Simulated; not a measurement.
A series of calculations on Ga

Part 1: Relaxation

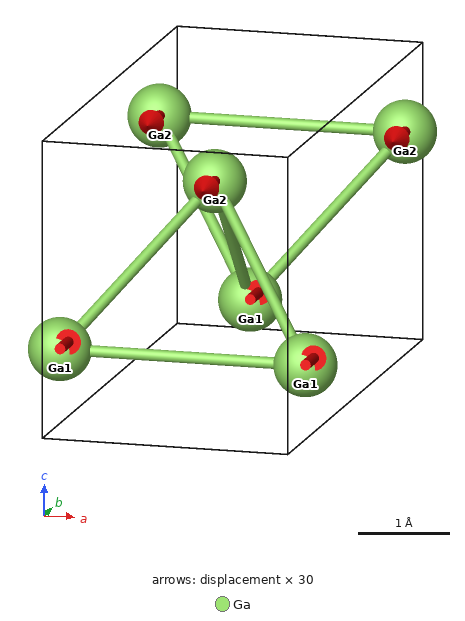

This is a relaxation of solid Ga (set up in C2/c). The starting structure is drawn; red arrows show the displacements (the part carried along by the change of the cell is left out), magnified 30 times.

A ball-and-stick model of the conventional cell (2 times the calculation's cell), seen slightly off an axis. Lengths and directions refer to the drawn axes.

These are results of DFT PBE, scalar-relativistic, plane waves, PAW, not measurements.

The input:
```yaml
crystal:
  lattice:
    - [1.383, -4.0265, 0.0]
    - [1.383, 4.0265, 0.0]
    - [-0.11745, 0.0, 3.32993]
  atoms:
    - { symbol: Ga, position: [0.869, 0.131, 0.25] }
    - { symbol: Ga, position: [0.131, 0.869, 0.75] }
basis:
  ecutwfc: 420
kpoints:
  mp_grid: { grid: [16, 16, 12] }
hamiltonian:
  xc: pbe
scf:
  occupations: { method: gaussian, width: 0.1 }
output:
  forces: true
  stress: true
  eigenvalues: true
relax:
  adjacent_minimum: "off"
  f_tol: 0.005
  max_steps: 80
  cell: { stress_tol: 0.05 }
```

Q: Describe the change and its energy.

A: The energy falls by 5.6 meV per atom in 4 accepted moves (5 points after the start). Largest force component: 0.19 eV/Å at the start, 0.0014 eV/Å at the end. Pressure: 1.72 GPa at the start and −0.03 GPa at the end. The SCF was repeated once at an unchanged geometry on a basis and grid sized afresh for the cell, which shifted the energy by 0.2 meV per atom at most. The largest moves relative to the cell, 0.025 Å, are those of Ga1 and Ga2. Ga2 goes along −b. The volume changes by +3.3 %, with a 2.766 → 2.808 Å (+1.5 %), b 8.053 → 8.060 Å (+0.1 %), c 3.332 → 3.391 Å (+1.8 %), β 92.0° → 93.0°. Among the contacts that change: Ga1–Ga2 2.688 → 2.746 Å, Ga1–Ga1 2.766 → 2.808 Å, Ga1–Ga2 (another image) 2.863 → 2.844 Å, Ga1–Ga2 (another image) 2.920 → 2.931 Å. The space group stays C2/c (No. 15).

Part 2: Relaxation

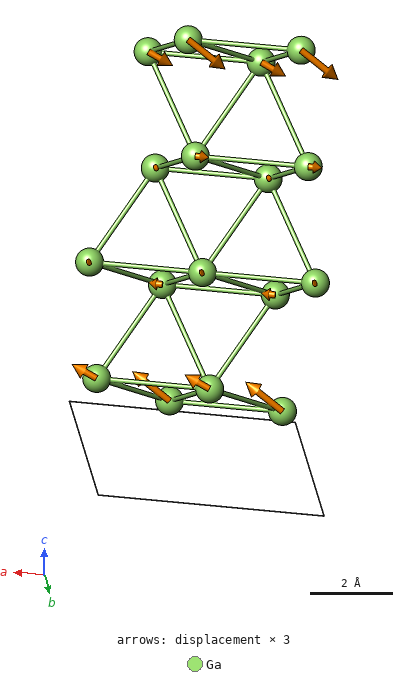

A relaxation of a slab of composition Ga (cut from the C2/c phase). The starting structure is drawn; orange arrows show the displacements, magnified 3 times.

A ball-and-stick model of the 2 × 1 repeat of the cell, outlined in the plane, without the vacuum, seen from a free direction.

Case: (0 0 1) slab, atoms relaxed. The slab is the (0 0 1) face of Ga.

Computed with DFT PBE, scalar-relativistic, plane waves, PAW.

Input
```yaml
crystal:
  lattice:
    - [2.8080461736, 0.0, 0.0]
    - [-1.4040230868, 4.0297821342, 0.0]
    - [0.0, 0.0, 26.8512042258]
  atoms:
    - { symbol: Ga, position: [0.181498887, 0.2681000617, 0.2793170815] }
    - { symbol: Ga, position: [0.9450313961, 0.7318999383, 0.342369344] }
    - { symbol: Ga, position: [0.2447640286, 0.2681000617, 0.4054216064] }
    - { symbol: Ga, position: [0.0082965376, 0.7318999383, 0.4684738688] }
    - { symbol: Ga, position: [0.3080291701, 0.2681000617, 0.5315261312] }
    - { symbol: Ga, position: [0.0715616792, 0.7318999383, 0.5945783936] }
    - { symbol: Ga, position: [0.3712943117, 0.2681000617, 0.657630656] }
    - { symbol: Ga, position: [0.1348268207, 0.7318999383, 0.7206829185] }
basis:
  ecutwfc: 420
kpoints:
  mp_grid: { grid: [13, 9, 1] }
hamiltonian:
  xc: pbe
scf:
  occupations: { method: gaussian, width: 0.1 }
output:
  forces: true
  eigenvalues: true
relax:
  adjacent_minimum: "off"
  f_tol: 0.02
  max_steps: 60
efield:
  axis: 3
  dipole_correction: true
```

Q: Describe the change and its energy.

A: The largest moves relative to the structure's centre, 0.40 Å, are those of Ga1 and Ga8. Ga8 goes at 53° to the normal (−c side). The lattice vectors keep their values. Among the contacts that change: Ga1–Ga2 2.931 → 2.802 Å, Ga2–Ga3 2.931 → 2.813 Å, Ga1–Ga2 (another image) 2.746 → 2.660 Å, Ga2–Ga3 (another image) 2.746 → 2.694 Å. Among the angles between lasting bonds that change: Ga2–Ga1–Ga2 97.4° → 102.7°, Ga2–Ga1–Ga2 99.5° → 102.4°, Ga1–Ga1–Ga2 62.5° → 59.8°. The energy falls by 96.8 meV per cell of the calculation in 4 geometry steps. The largest force component goes from 0.29 to 0.0083 eV/Å.

Part 3: A change

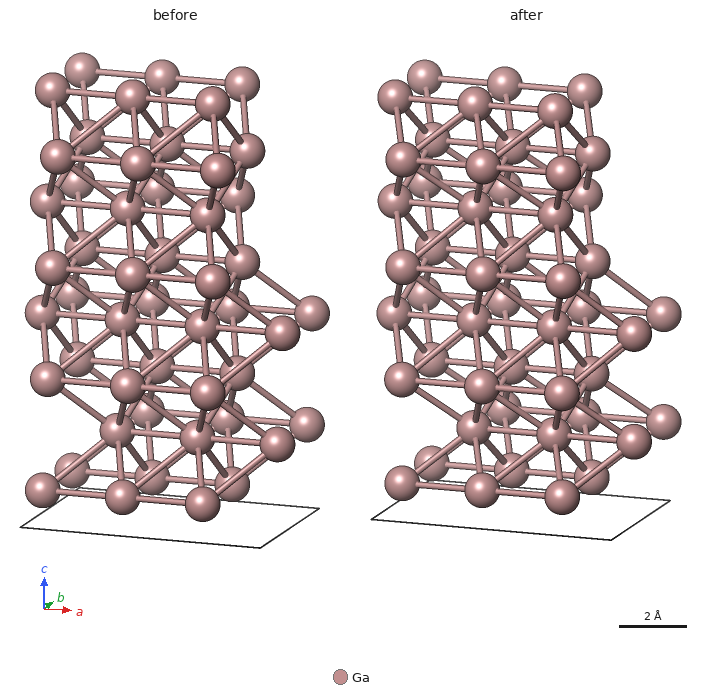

Left: a (0 0 1) slab of Ga as cut from the relaxed bulk. Right: the same structure after one change, at the same scale. The picture is a ball-and-stick view of the 3 × 2 repeat of the cell, outlined in the plane, without the vacuum, seen slightly off an axis.

All numbers below come from an electronic-structure code, DFT PBE, scalar-relativistic, plane waves, PAW. Settings: plane-wave cutoff 420 eV; occupations gaussian; smearing width 0.1 eV; no spin polarisation. The k-mesh is chosen for each cell (13×9×10, 13×9×1).

The atoms of the slab are relaxed at the bulk's in-plane cell.

**And its effect?**

The surface energy (mean of the two faces) falls from 0.52 to 0.45 J/m². The top spacing, between the Ga and Ga planes, goes from 1.69 to 1.55 Å (−8.2 %), the bottom one (Ga to Ga) from 1.69 to 1.55 Å (−8.2 %). The work function of the top face goes from 3.84 to 3.89 eV. The cell doesn't change. The largest moves relative to the structure's centre, 0.40 Å, are those of Ga atoms. Near-neighbour distances before and after: Ga–Ga 2.931 → 2.802 to 2.918 Å, Ga–Ga 2.746 → 2.660 to 2.778 Å, Ga–Ga 2.844 → 2.815 to 2.887 Å.

Wall time of the runs, where recorded: PBE single point (2 runs, 2 to 8 atoms), 13 to 32 s each on one thread; PBE cell relaxation (2 atoms), 38 s on 4 threads; PBE relaxation (8 atoms), 4 min on one thread. They ran on Arm Neoverse V2 or Intel Xeon Platinum 8375C (Ice Lake), where recorded. Each time covers all that its run computed. Some hosts were shared, and the program was a development build.
